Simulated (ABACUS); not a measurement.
**Geometry relaxation, with input and output: Ta (part 2 of 2)**

The same run, continued: Ta (P-1, 1 atom in the cell); Kohn-Sham DFT of a periodic cell, BLYP with D2, PseudoDojo NC SR 0.4.1 PBE standard, no spin polarisation (ABACUS 3.10.1); cutoff 1360.57 eV, 8×8×8 k-mesh, fermi-dirac of 0.05 eV. The structure derives from an entry of the Crystallography Open Database. It belongs to a series of runs on one base structure; here: dispersion = D2.

Geometry of the input (Å; fractional positions):
```
-1.7138  1.6638  1.6060
1.6932  -1.6823  1.6038
1.6862  1.6547  -1.6245
Ta 0.0000  0.0000  0.0000
```

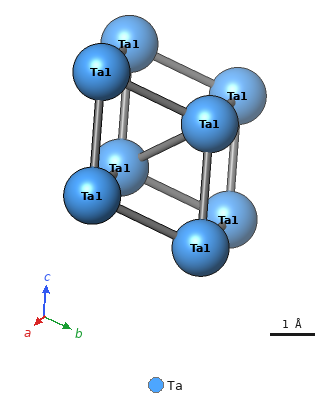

Figure 1. The geometry at step 5 of the log (ball-and-stick view of the cell of the calculation, seen slightly off an axis; atoms are numbered from 1 in the order of the input).

Output, continued
```
 -------------------------------------------
 SELF-CONSISTENT
 -------------------------------------------

 SETUP SEARCHING RADIUS FOR PROGRAM TO SEARCH ADJACENT ATOMS
                  longest orb rcut (Bohr) = 7
   longest nonlocal projector rcut (Bohr) = 2.3
                     search radius (Bohr) = 18.6
              searching radius is (Bohr)) = 18.6
         searching radius unit is (Bohr)) = 1.89
                         PeriodicBoundary = 1
                        Radius(unit:lat0) = 9.84
                                   glayer = [ 6, 6, 6 ]
                             glayer_minus = [ 5, 5, 5 ]

Find the coordinate range of the input atom(unit:lat0).
                                  min_tau = [ -24.6, -24.6, -24.4 ]
                                  max_tau = [ 24.6, 24.6, 24.4 ]
                                BoxNumber = [ 11, 11, 11 ]

 SETUP EXTENDED REAL SPACE GRID FOR GRID INTEGRATION
                          real space grid = [ 36, 36, 36 ]
                 big cell numbers in grid = [ 12, 12, 12 ]
             meshcell numbers in big cell = [ 3, 3, 3 ]
                        extended fft grid = [ 20, 20, 20 ]
                dimension of extened grid = [ 53, 53, 53 ]
                            UnitCellTotal = 125
              Atom number in sub-FFT-grid = 1
    Local orbitals number in sub-FFT-grid = 26
                                ParaV.nnr = 25181
                                 init_chg = atomic

 LCAO ALGORITHM --------------- ION=   1  ELEC=   1--------------------------------

 Density error is 0.03868310993
----------------------------------------------------------
     Energy           Rydberg                 eV
----------------------------------------------------------
 E_KohnSham     -130.0374572568      -1769.2503721246
 E_Harris       -130.7346288069      -1778.7358776884
 E_Fermi        1.4547271564         19.7925783621
----------------------------------------------------------

 LCAO ALGORITHM --------------- ION=   1  ELEC=   2--------------------------------

 Density error is 0.00869624053252
----------------------------------------------------------
     Energy           Rydberg                 eV
----------------------------------------------------------
 E_KohnSham     -130.0397345540      -1769.2813563424
 E_Harris       -130.0952084157      -1770.0361169508
 E_Fermi        1.4353317091         19.5286897632
----------------------------------------------------------

 LCAO ALGORITHM --------------- ION=   1  ELEC=   3--------------------------------

 Density error is 0.00204130328175
----------------------------------------------------------
     Energy           Rydberg                 eV
----------------------------------------------------------
 E_KohnSham     -130.0397558767      -1769.2816464520
 E_Harris       -130.0424625939      -1769.3184732287
 E_Fermi        1.4333240887         19.5013746864
----------------------------------------------------------

 LCAO ALGORITHM --------------- ION=   1  ELEC=   4--------------------------------

 Density error is 5.43383823359e-05
----------------------------------------------------------
     Energy           Rydberg                 eV
----------------------------------------------------------
 E_KohnSham     -130.0397561686      -1769.2816504231
 E_Harris       -130.0397336263      -1769.2813437196
 E_Fermi        1.4330946738         19.4982533370
----------------------------------------------------------

 LCAO ALGORITHM --------------- ION=   1  ELEC=   5--------------------------------

 Density error is 3.12273480181e-06
----------------------------------------------------------
     Energy           Rydberg                 eV
----------------------------------------------------------
 E_KohnSham     -130.0397561693      -1769.2816504329
 E_Harris       -130.0397219812      -1769.2811852795
 E_Fermi        1.4330931781         19.4982329875
----------------------------------------------------------

 LCAO ALGORITHM --------------- ION=   1  ELEC=   6--------------------------------

 Density error is 5.18197642186e-07
----------------------------------------------------------
     Energy           Rydberg                 eV
----------------------------------------------------------
 E_KohnSham     -130.0397561692      -1769.2816504319
 E_Harris       -130.0397575549      -1769.2816692850
 E_Fermi        1.4330943541         19.4982489873
----------------------------------------------------------

 LCAO ALGORITHM --------------- ION=   1  ELEC=   7--------------------------------

 Density error is 1.79315478807e-08
----------------------------------------------------------
     Energy           Rydberg                 eV
----------------------------------------------------------
 E_KohnSham     -130.0397561693      -1769.2816504332
 E_KS(sigma->0) -130.0394882486      -1769.2780051856
 E_Harris       -130.0397563199      -1769.2816524827
 E_band         -6.7542224517        -91.8959109032
 E_one_elec     -15.5746239414       -211.9036298098
 E_Hartree      14.4515751478        196.6237670855
 E_xc           -29.3371702720       -399.1526788949
 E_Ewald        -99.4136126446       -1352.5915907313
 E_entropy(-TS) -0.0005358413        -0.0072904952
 E_descf        0.0000000000         0.0000000000
 E_vdwD2        -0.1653886179        -2.2502275876
 E_exx          0.0000000000         0.0000000000
 E_Fermi        1.4330943385         19.4982487757
----------------------------------------------------------

 charge density convergence is achieved
 final etot is -1769.2816504 eV
 EFERMI = 19.498248776 eV

 STATE ENERGY(eV) AND OCCUPATIONS    NSPIN == 1
 1/260 kpoint (Cartesian) = 0.0000 0.0000 0.0000 (499 pws)
       1       -47.5753     0.00390625
       2       -13.4633     0.00390625
       3       -13.4625     0.00390625
       4       -13.4598     0.00390625
       5        11.6740     0.00390625
       6        20.1379    1.08541e-08
       7        20.2219    2.02508e-09
       8        20.2229    1.98549e-09
       9        23.5275    3.92375e-38
      10        23.6409    4.06911e-39
      11        34.4042        0.00000

 2/260 kpoint (Cartesian) = -9.7955e-06 0.038085 0.038328 (506 pws)
       1       -47.5565     0.00781250
       2       -13.6646     0.00781250
       3       -13.5250     0.00781250
       4       -13.4619     0.00781250
       5        12.3719     0.00781250
       6        19.7429    5.82023e-05
       7        20.0421    1.47428e-07
       8        20.8809    7.63840e-15
       9        23.0755    6.61974e-34
      10        23.6099    1.51179e-38
      11        35.0592        0.00000

 3/260 kpoint (Cartesian) = -1.9591e-05 0.076170 0.076657 (507 pws)
       1       -47.5107     0.00781250
       2       -14.1288     0.00781250
       3       -13.6731     0.00781250
       4       -13.4657     0.00781250
       5        14.0063     0.00781250
       6        18.8586     0.00781248
       7        19.4477     0.00572782
       8        22.8526    5.72041e-32
       9        23.0154    2.20195e-33
      10        23.7577    7.87165e-40
      11        34.9412        0.00000

 4/260 kpoint (Cartesian) = -2.9386e-05 0.11425 0.11498 (508 pws)
       1       -47.4647     0.00781250
       2       -14.5659     0.00781250
       3       -13.8171     0.00781250
       4       -13.4696     0.00781250
       5        15.0341     0.00781250
       6        18.1222     0.00781250
       7        20.1300    2.54183e-08
       8        23.5226    8.65701e-38
       9        24.2107    9.13318e-44
      10        25.6456    3.14332e-56
      11        32.6880        0.00000

 5/260 kpoint (Cartesian) = -3.9182e-05 0.15234 0.15331 (504 pws)
       1       -47.4455     0.00390625
       2       -14.7397     0.00390625
       3       -13.8756     0.00390625
       4       -13.4713     0.00390625
       5        15.0923     0.00390625
       6        17.8484     0.00390625
       7        21.5031    1.50601e-20
       8        23.4960    7.37145e-38
       9        24.5437    5.84921e-47
      10        27.4537    3.10427e-72
      11        31.5795        0.00000

 6/260 kpoint (Cartesian) = 0.038090 -1.5207e-05 0.038331 (510 pws)
       1       -47.5565     0.00781250
       2       -13.6644     0.00781250
       3       -13.5250     0.00781250
       4       -13.4621     0.00781250
       5        12.3720     0.00781250
       6        19.7437    5.72216e-05
       7        20.0431    1.44731e-07
       8        20.8795    7.85182e-15
       9        23.0750    6.68470e-34
      10        23.6092    1.53193e-38
      11        35.0587        0.00000

[... levels at 254 further k points ...]

 correction force for each atom along direction 1 is -2.96989e-14
 correction force for each atom along direction 2 is -4.75948e-14
 correction force for each atom along direction 3 is -7.04921e-15
------------------------------------------------------------------------------------------
 TOTAL-FORCE (eV/Angstrom)
------------------------------------------------------------------------------------------
                       Ta1         0.0000000000         0.0000000000         0.0000000000
------------------------------------------------------------------------------------------

----------------------------------------------------------------
 TOTAL-STRESS (KBAR)
----------------------------------------------------------------
        -0.3539702457         0.1779171994        -0.2778572299
         0.1779171994        -0.3544841904        -0.3759272628
        -0.2778572299        -0.3759272628         0.1046766636
----------------------------------------------------------------
 TOTAL-PRESSURE: -0.201259 KBAR

 --------------------------------------------
 !FINAL_ETOT_IS -1769.2816504332256500 eV
 --------------------------------------------
```

File opt.log
```
      Step          Energy          fmax
BFGS:    0    -1769.271317        0.568838
BFGS:    1    -1769.276554        0.316471
BFGS:    2    -1769.279111        0.205655
BFGS:    3    -1769.280089        0.200485
BFGS:    4    -1769.281361        0.093939
BFGS:    5    -1769.281555        0.034279
BFGS:    6    -1769.281600        0.022818
BFGS:    7    -1769.281622        0.020099
BFGS:    8    -1769.281644        0.011293
BFGS:    9    -1769.281650        0.005956
```

File mulliken.txt
```
 0
CALCULATE THE MULLIkEN ANALYSIS FOR EACH ATOM
 Total charge:	13
Decomposed Mulliken populations
0                             Zeta of Ta              Spin 1
s                                      0              1.9937
s                                      1              1.0073
s                                      2             -0.0180
SUM OVER M+Zeta                                       2.9830

pz                                     0              2.0045
px                                     0              2.0046
py                                     0              2.0046
SUM OVER M                                            6.0136
pz                                     1              0.1259
px                                     1              0.1245
py                                     1              0.1245
SUM OVER M                                            0.3749
SUM OVER M+Zeta                                       6.3885

dz^2                                   0              0.6459
dxz                                    0              0.7741
dyz                                    0              0.7741
dx^2-y^2                               0              0.6415
dxy                                    0              0.7792
SUM OVER M                                            3.6148
dz^2                                   1             -0.0202
dxz                                    1             -0.0195
dyz                                    1             -0.0195
dx^2-y^2                               1             -0.0198
dxy                                    1             -0.0197
SUM OVER M                                           -0.0987
SUM OVER M+Zeta                                       3.5160

fz^3                                   0              0.0092
fxz^2                                  0              0.0191
fyz^2                                  0              0.0191
fzx^2-zy^2                             0              0.0242
fxyz                                   0              0.0109
fx^3-3*xy^2                            0              0.0150
f3yx^2-y^3                             0              0.0150
SUM OVER M                                            0.1125
SUM OVER M+Zeta                                       0.1125

SUM OVER M+Zeta+L                                    13.0000

Total Charge on atom:                 Ta             13.0000
```

Trajectory as extended XYZ (Å, eV, eV/Å), 10 frames, from step=0 to step=9
```
1
Lattice="-1.7138 1.6638 1.6060 1.6932 -1.6823 1.6038 1.6862 1.6547 -1.6245" Properties=species:S:1:pos:R:3:forces:R:3 step=0 energy=-1769.27132 pressure_GPa=-3.27
Ta    0.0000    0.0000    0.0000    0.0000   0.0000   0.0000
1
Lattice="-1.6971 1.6536 1.6011 1.6785 -1.6712 1.6001 1.6739 1.6480 -1.6187" Properties=species:S:1:pos:R:3:forces:R:3 step=1 energy=-1769.27655 pressure_GPa=-1.27
Ta    0.0000    0.0000    0.0000    0.0000   0.0000   0.0000
1
Lattice="-1.6744 1.6424 1.6005 1.6605 -1.6573 1.6015 1.6602 1.6431 -1.6154" Properties=species:S:1:pos:R:3:forces:R:3 step=2 energy=-1769.27911 pressure_GPa=0.60
Ta    0.0000    0.0000    0.0000    0.0000   0.0000   0.0000
1
Lattice="-1.6623 1.6388 1.6049 1.6524 -1.6505 1.6068 1.6546 1.6429 -1.6166" Properties=species:S:1:pos:R:3:forces:R:3 step=3 energy=-1769.28009 pressure_GPa=0.88
Ta    0.0000    0.0000    0.0000    0.0000   0.0000   0.0000
1
Lattice="-1.6411 1.6357 1.6188 1.6402 -1.6390 1.6213 1.6460 1.6442 -1.6219" Properties=species:S:1:pos:R:3:forces:R:3 step=4 energy=-1769.28136 pressure_GPa=0.62
Ta    0.0000    0.0000    0.0000    0.0000   0.0000   0.0000
1
Lattice="-1.6400 1.6377 1.6232 1.6405 -1.6392 1.6254 1.6454 1.6448 -1.6245" Properties=species:S:1:pos:R:3:forces:R:3 step=5 energy=-1769.28156 pressure_GPa=0.16
Ta    0.0000    0.0000    0.0000    0.0000   0.0000   0.0000
1
Lattice="-1.6402 1.6393 1.6258 1.6412 -1.6398 1.6273 1.6445 1.6441 -1.6260" Properties=species:S:1:pos:R:3:forces:R:3 step=6 energy=-1769.28160 pressure_GPa=-0.05
Ta    0.0000    0.0000    0.0000    0.0000   0.0000   0.0000
1
Lattice="-1.6404 1.6403 1.6274 1.6415 -1.6400 1.6283 1.6432 1.6428 -1.6270" Properties=species:S:1:pos:R:3:forces:R:3 step=7 energy=-1769.28162 pressure_GPa=-0.10
Ta    0.0000    0.0000    0.0000    0.0000   0.0000   0.0000
1
Lattice="-1.6403 1.6412 1.6294 1.6414 -1.6401 1.6294 1.6408 1.6406 -1.6282" Properties=species:S:1:pos:R:3:forces:R:3 step=8 energy=-1769.28164 pressure_GPa=-0.08
Ta    0.0000    0.0000    0.0000    0.0000   0.0000   0.0000
1
Lattice="-1.6398 1.6411 1.6302 1.6409 -1.6399 1.6299 1.6398 1.6396 -1.6288" Properties=species:S:1:pos:R:3:forces:R:3 step=9 energy=-1769.28165 pressure_GPa=-0.02
Ta    0.0000    0.0000    0.0000    0.0000   0.0000   0.0000
```

The BLYP+D2 cell relaxation behind this took 38 s of wall time on 4 MPI ranks of Intel Xeon 6975P-C (Granite Rapids). The host was shared with other jobs, which can slow a run.
